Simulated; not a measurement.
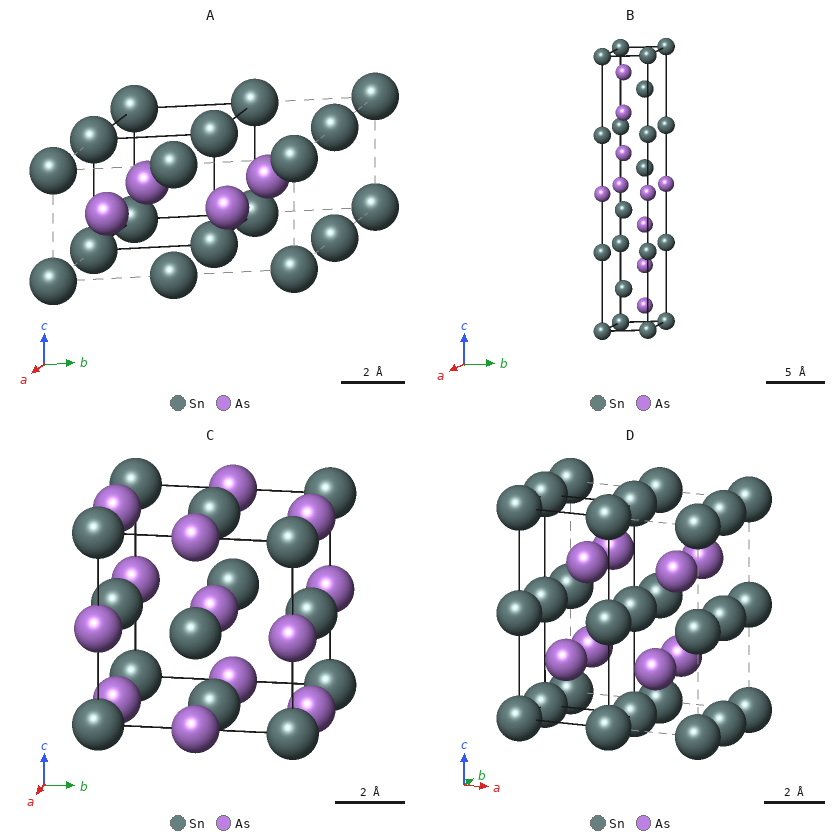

Four structures of SnAs, each relaxed to rest (conventional cells in solid outline, small ones repeated, each panel with its own scale). Method: DFT PBE, scalar-relativistic, plane waves, PAW, without spin polarisation.

**Give the type and space group of each panel.**

A: tungsten carbide (WC) type, P-6m2; B: 14 atoms a cell on a primitive hexagonal lattice, P-3m1; C: rock salt (NaCl type), Fm-3m; D: nickel arsenide (NiAs) type, P6_3/mmc.

**Rank them by energy, lowest first.**

C, then D (+40 meV/atom), B (+63 meV/atom) and A (+133 meV/atom), energies at zero smearing.

**Collect the results in a table.**

| panel | structure | E − E(lowest) (meV/atom) | volume (Å³/atom) | gap (eV) |
| --- | --- | --- | --- | --- |
| C | Fm-3m | 0 | 24.4 | metal |
| D | P6_3/mmc | 40 | 24.9 | metal |
| B | P-3m1 | 63 | 24.7 | metal |
| A | P-6m2 | 133 | 25.1 | metal |

Some of these may be structure types tried for this composition rather than known phases, and the most stable form need not be among them. Gaps are taken on the k-mesh or band path of each run.

Timing: 4 timed runs behind this (PBE cell relaxation; inputs of 2 to 14 atoms) needed 8.1 s to 3.8 min of wall time each, on 1 to 2 threads of various AMD EPYC, Arm Neoverse and Intel Xeon processors. The hosts were shared with other jobs. The program was a development build.
